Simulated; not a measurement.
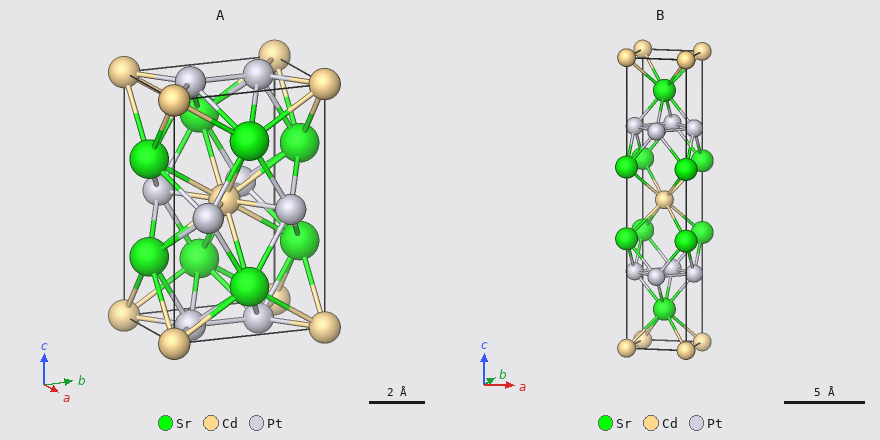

Two structures of Sr$_{2}$CdPt$_{2}$, each relaxed to rest (conventional cells in solid outline, small ones repeated, not to one scale). Method: DFT PBE, scalar-relativistic, plane waves, PAW, without spin polarisation.

State the structure in each panel.

A: 10 atoms a cell on a body-centred orthorhombic lattice, Immm. B: 10 atoms a cell on a body-centred tetragonal lattice, I4/mmm.

Which structure wins energetically, and by what margin?

A is lower, by 331 meV/atom at this level of theory (energies at zero smearing). Volumes: A 25.5, B 28.2 Å³/atom.

One or both may be structure types tried for this composition rather than known phases.

Of two timed runs behind this (inputs of 5 atoms), the shorter took 3.8 min of wall time and the longer 10 min, on one thread of Arm Neoverse V1 (where recorded). Some hosts were shared, so the times are rough. The program was a development build.
